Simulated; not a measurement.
# Mo (Im-3m): notebook, part 2 of 2

### 4 Relaxation of cell and atoms, BLYP

Input file input.yaml:

```yaml
crystal:
  lattice:
    - [-1.5838089719, 1.5838089719, 1.5838089719]
    - [1.5838089719, -1.5838089719, 1.5838089719]
    - [1.5838089719, 1.5838089719, -1.5838089719]
  atoms:
    - { symbol: Mo, position: [0.0, 0.0, 0.0] }
hamiltonian:
  xc: blyp
  pseudopotentials: { kind: paw }
kpoints:
  mp_grid: { grid: [12, 12, 12] }
scf:
  occupations: { method: fermi_dirac, width: 0.05 }
output:
  forces: true
  stress: true
relax:
  f_tol: 0.01
  max_steps: 40
  cell: { stress_tol: 0.05 }
```

Potentials or basis: built-in PAW.

Run with:

```
$ dft run input.yaml --threads 2 --pin off --max-ram 5632MiB --backend cpu --events-out ev --progress --plain --runs-dir out
```

Output:

```text
Warning: RAYON_NUM_THREADS=2 ignored (pool sized by the plan → 2); use --threads N
Engine: dft, x86_64-unknown-linux-gnu
Pseudopotentials: kind: paw
Pseudopotential: Mo, paw, valence charge 14, recommended cutoff 420 eV (normal), Mo.paw
Functional definition: BLYP
  parameter beta = 0.0042
  parameter a = 0.04918
  parameter b = 0.132
  parameter c = 0.2533
  parameter d = 0.349
  exchange = b88_x(beta = beta)
  correlation = lyp_c(a = a, b = b, c = c, d = d)
Crystal: 1 atoms, lattice volume = 15.892 Å³
Basis set: ecut = 420 eV, 321 PW (Γ), exchange–correlation on 40×40×40 points (8 copies of the dense FFT grid, shifted against one another)
Bands: 11, of which v1, the nominal top of the filled ones, is band 7 counted from 1 (6 counted from 0)
Symmetry: 48 space group operations
Space group: Im-3m (ITA 229), of the structure as read, at distance tolerance 2.5e-5 Å
k-points: 72 of 1728
Non-local potential: Mo, projectors of the file, l = 0: 3, l = 1: 2, l = 2: 2, l = 3: 1
PAW form: soft (Blöchl's): semilocal exchange-correlation on the pseudo side does not see the compensation charge
PAW frozen core: Mo, regenerated for the run's functional, and the local potential with it (the file was generated under x = pbe(κ = 0.804, μ = 0.2195149727645171), c = pbe(β = 0.06672455060314922))
PAW one-centre angular grid: Mo, 590 points (default); XC on 64 Gauss nodes
[... 63 lines left out ...]
  E_band       = -63.088061
  E_kinetic    = 440.264080
  E_local      = -822.243845  (includes V_loc(G=0)·N_el)
  E_nonlocal   = 142.978544
  E_hartree    = 271.742310
  E_xc         = -179.886524
  E_vxc        = -224.132260  (∫ρ·V_xc dr)
  E_paw        = -3217.726320  (= ΣΔE_a)
  E_vpaw       = -143.439248  (= ΣTr[D̂ρ^β])
  E_aug_tail   = 0.000029  (compensation charges beyond the density's cutoff)
  E_ewald      = -1604.299806
  E_core_change = 0.088450  (= ΣΔE_core)
  E_smearing   = -0.002704  (= −TS)
  E_closure    = 0.000000  (closes the sum)
  Σ components = -4969.085787   (vs F -4969.085787, Δ=0.00e0)
--- Forces (eV/Å), atoms counted from 1 ---
  atom   1  Mo     0.00000000    -0.00000000    -0.00000000
  max |Σ_I F_I| component: 1.23e-32 eV/Å
--- Stress (GPa, compression-positive) ---
        0.010866      -0.000000       0.000000
        0.000000       0.010866       0.000000
       -0.000000       0.000000       0.010866
  P = ⅓ Tr σ = 0.0109 GPa (0.109 kbar)
--- Relaxed structure (4 steps of the walk, 3 accepted, 1 SCFs on fresh bases) ---
  F+E_penalty+E_count = -4969.08578676 eV   max|allowed force component| = 0.000e0 eV/Å   (the final SCF, on the basis selected at the relaxed cell)
  cell:  # Å, volume = 16.4012 Å³
    - [-1.600561124857706, 1.600561124857706, 1.600561124857706]
    - [1.600561124857706, -1.600561124857706, 1.600561124857706]
    - [1.600561124857706, 1.600561124857706, -1.600561124857706]
  atoms:
    - { symbol: Mo, position: [0.0, 0.0, 0.0] }
```

Run time: 2.4 s. Hardware: 2 threads of Intel Xeon at 2.70GHz, shared host; peak memory 0.31 GiB.

Results:

| Property | Result |
| --- | --- |
| Free energy | -4969.0858 eV |
| Relaxed volume | 16.40 Å³/atom |
| Relaxed cell | a = 2.772 Å, b = 2.772 Å, c = 2.772 Å, α = 109.47°, β = 109.47°, γ = 109.47° |
| Space group after relaxing | Im-3m (No. 229) |
| Energy gained by relaxing | 12.4 meV/atom |
| Ionic steps | 4 |
| Pressure after relaxing | 0.0 GPa |

Step by step:
| step | energy change (eV) | largest force (eV/Å) | volume (Å³) |
| --- | --- | --- | --- |
| 1 | 0.0000 | 0.0000 | 15.89 |
| 2 | -0.0121 | 0.0000 | 16.46 |
| 3 | -0.0123 | 0.0000 | 16.40 |
| 4 | -0.0124 | 0.0000 | 16.40 |

Final structure:
```
Mo
1.0
    -1.60056    1.60056    1.60056
     1.60056   -1.60056    1.60056
     1.60056    1.60056   -1.60056
Mo
1
Direct
  0.00000 0.00000 0.00000
```

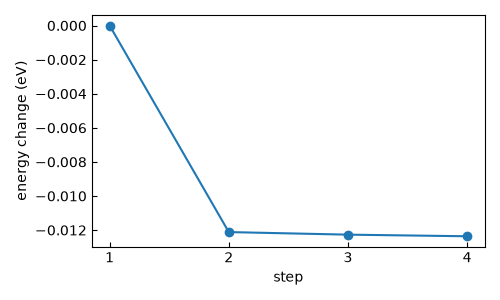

Energy along the run.

Caveat: the plane-wave basis is chosen anew once the cell has moved, so the energies of steps on either side of that aren't comparable.

### 5 Single point, PBE

input.yaml: that of step 4 with these lines changed.

```diff
@@ -8,3 +8,3 @@
 hamiltonian:
-  xc: blyp
+  xc: pbe
   pseudopotentials: { kind: paw }
@@ -13,3 +13,3 @@
 scf:
-  occupations: { method: fermi_dirac, width: 0.05 }
+  occupations: { method: gaussian, width: 0.012 }
 output:
@@ -17,5 +17,2 @@
   stress: true
-relax:
-  f_tol: 0.01
-  max_steps: 40
-  cell: { stress_tol: 0.05 }
+  eigenvalues: true
```

Run with:

```
$ dft run input.yaml --threads 2 --pin off --max-ram 5632MiB --backend cpu --events-out ev --progress --plain --runs-dir out
```

Wall time 0.6 s (2 threads of Intel Xeon at 2.70GHz, shared host); peak memory 0.29 GiB.

Results (log left out):

```yaml
Free_energy: -4956.0358 eV
Pressure: -1.9 GPa
Band_gap_on_the_k_mesh: none (metal or under the smearing width)
```

Levels at points of the mesh, in eV from the Fermi level:
| k point | band 5 | band 6 | band 7 | band 8 | band 9 | band 10 |
| --- | --- | --- | --- | --- | --- | --- |
| (0.00, 0.00, 0.00) | -7.11 | -1.27 | -1.27 | -1.27 | 1.69 | 1.69 |
| (0.00, 0.00, -0.50) | -5.16 | -3.26 | 1.62 | 1.71 | 2.32 | 4.68 |
| (-0.50, -0.50, -0.50) | -5.25 | -5.25 | 3.94 | 3.94 | 3.94 | 8.98 |

### 6 Single point, r2SCAN0

input.yaml: that of step 5 with these lines changed.

```diff
@@ -8,8 +8,8 @@
 hamiltonian:
-  xc: pbe
+  xc: r2scan0
   pseudopotentials: { kind: paw }
 kpoints:
-  mp_grid: { grid: [12, 12, 12] }
+  mp_grid: { grid: [6, 6, 6] }
 scf:
-  occupations: { method: gaussian, width: 0.012 }
+  occupations: { method: fermi_dirac, width: 0.05 }
 output:
@@ -18 +18,5 @@
   eigenvalues: true
+  write_density: true
+  write_potential: true
+  elf: true
+  volumetric_format: npy
```

Potentials or basis: built-in PAW.

Run with:

```
$ dft run input.yaml --threads 2 --pin off --max-ram 5632MiB --backend cpu --events-out ev --progress --plain --runs-dir out
```

It took 11 s on 2 threads of Intel Xeon at 2.70GHz, shared host; peak memory 0.67 GiB.

It converged, with:

* Free energy: -4966.4523 eV
* Pressure: -10.7 GPa

Levels at points of the mesh, in eV from the Fermi level:
```tsv
k point	band 4	band 5	band 6	band 7	band 8	band 9	band 10	band 11
(0.00, 0.00, 0.00)	-38.42	-9.07	-2.17	-2.17	-2.17	3.01	3.01	16.36
(0.00, 0.00, -0.50)	-38.41	-6.67	-4.52	1.49	2.91	3.61	5.82	13.26
(-0.50, -0.50, -0.50)	-39.49	-6.53	-6.53	5.07	5.07	5.07	10.29	10.29
```

The maps below are laid out on the conventional cell.

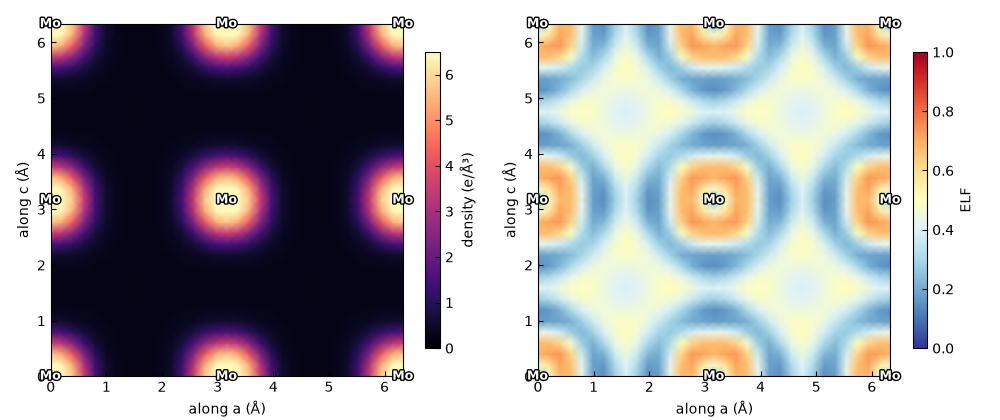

Density (left) and ELF (right) in the ac plane at y = 0.000 (fractional), which holds Mo. Only atoms in the plane are labelled. Both are smooth PAW fields of the valence electrons: close to the nuclei they are not physical.

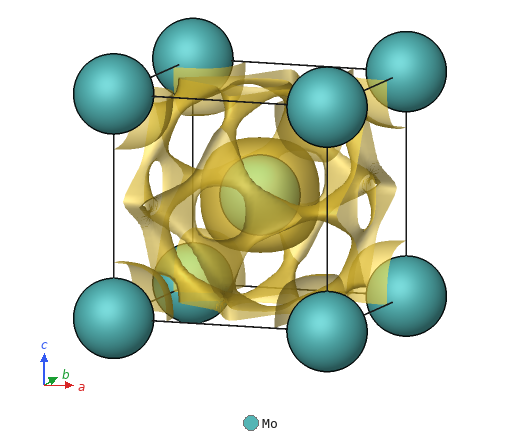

Surface of ELF = 0.44, just under the lower of the main maxima, in one cell; it is cut at the cell's faces.

Maxima of ELF: 0.50 between the atoms, 1.8 Å from Mo.

Caveat: the k mesh is coarse (spacing up to 0.47 Å⁻¹), so the values aren't converged, least of all with exact exchange; the thresholds are loose for stress.

### 7 Summary

```tsv
task	level	cell	k mesh	cutoff (eV)	smearing	mesh quality	pressure (GPa)	V0 (Å³/atom)
relaxation of cell and atoms	PBEsol	relaxed	12 × 12 × 12	420	fermi-dirac 0.05 eV	not flagged	0.0	15.32
relaxation of cell and atoms	revPBE	relaxed	12 × 12 × 12	420	fermi-dirac 0.05 eV	not flagged	0.0	15.93
relaxation of cell and atoms	BLYP	relaxed	12 × 12 × 12	420	fermi-dirac 0.05 eV	not flagged	0.0	16.40
single point	PBE	as given	12 × 12 × 12	420	gaussian 0.012 eV	not flagged	-1.9	-
single point	r2SCAN0	as given	6 × 6 × 6	500	fermi-dirac 0.05 eV	coarse	-10.7	-
```

Alike in all rows: potentials or basis built-in PAW; no spin polarisation.

Caveats: some runs use coarse meshes; the plane-wave basis is chosen anew once the cell has moved, so the energies of steps on either side of that aren't comparable (some runs); the thresholds are loose for stress (some runs).

Absolute energies hang on the potentials; compare differences alone.
